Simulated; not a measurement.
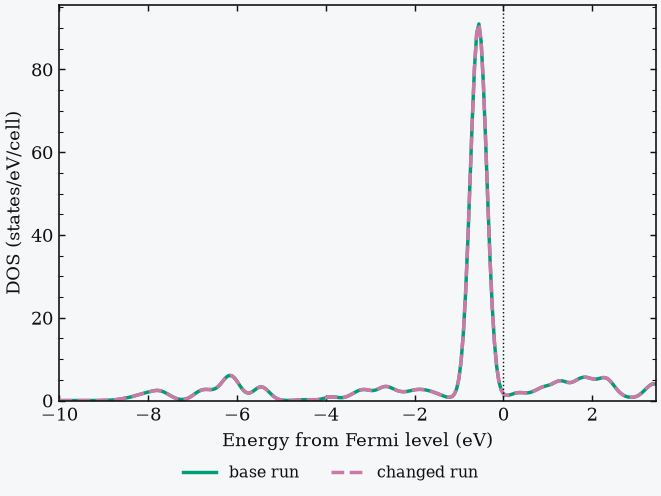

Densities of states of two runs on Yb3SnO, space group Pm-3m (No. 221), 5 atoms in the cell, each from its own Fermi level, built from the levels of each run's k mesh with Gaussians 0.4 eV wide, which blur the band edges.

Base run: DFT with r2SCAN, PAW plane waves, no spin polarisation, 4×4×4 k mesh, 500 eV cutoff, Fermi-Dirac smearing of 0.1 eV.

The second run changes magnetization from { spin_polarized: false } to { spin_polarized: true, initial_magnetization: 15 } and scf.max_iter from the default to 100.

What do the changes do to the electronic structure?

Answer. Almost nothing at this scale: the two curves lie nearly on top of each other. Both runs have no gap on their mesh. The setting looks careless but does no harm here: the run ends within 1 meV an atom of the base.

On the base run: Spin-orbit coupling is left out, which matters for Yb.

Of two timed runs behind this (inputs of 5 atoms), the shorter took 14 s of wall time and the longer 72 s, on one thread (processor not recorded). The program was a development build.
